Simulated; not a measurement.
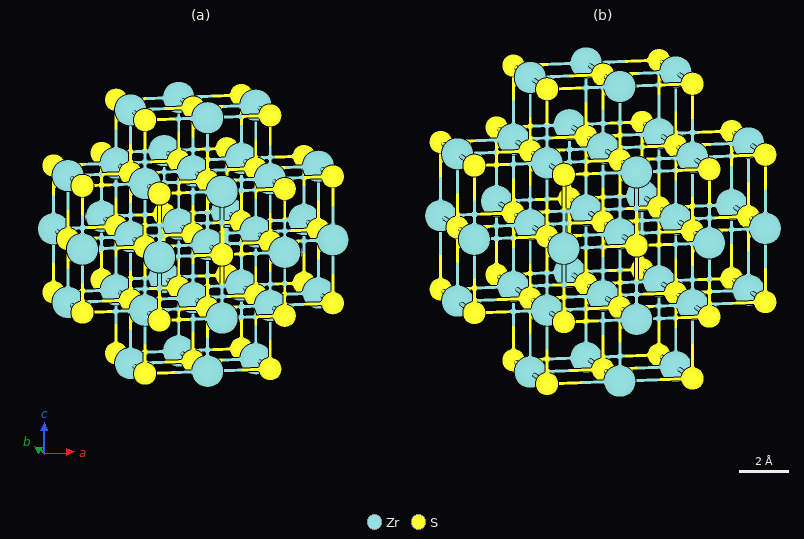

The structure of a crystal of ZrS (set up in Fm-3m) (coarse preliminary run) before (left) and after (right) a relaxation, at one scale.

Style: ball-and-stick. Shown: the conventional cell (4 times the calculation's cell), slightly off an axis. Lengths and directions refer to the drawn axes.

Case: input drawn at random.

Computed with DFT LDA, scalar-relativistic, plane waves, PAW. (plane-wave cutoff 360 eV; k-point mesh 1 × 1 × 1; occupations gaussian; smearing width 0.1 eV; collinear spin; cell relaxed at fixed shape; force threshold 0.007 eV/Å; at most 30 steps)

Summarise the run.

The energy falls by 950 meV per atom in 7 accepted moves (9 points after the start). All forces vanish by symmetry, so only the cell relaxes. Pressure: 43.63 GPa at the start and −0.01 GPa at the end. At 2 points the geometry stayed and the basis and grid were re-selected for the new cell (energy shift of 62.7 meV per atom at most each time). The atoms keep their places relative to the cell (all moves are under 0.005 Å). The volume changes by +57.0 %, with a = b = c 5.250 → 6.101 Å (+16.2 %). Near-neighbour distances that change, for instance: S–Zr 2.625 → 3.051 Å. The space group stays Fm-3m (No. 225). The run took about 12 core-seconds on a shared host.

Limits of the set-up: the k-point mesh may be coarse for a cell with partly filled bands; the cutoff lies below the recommended one.
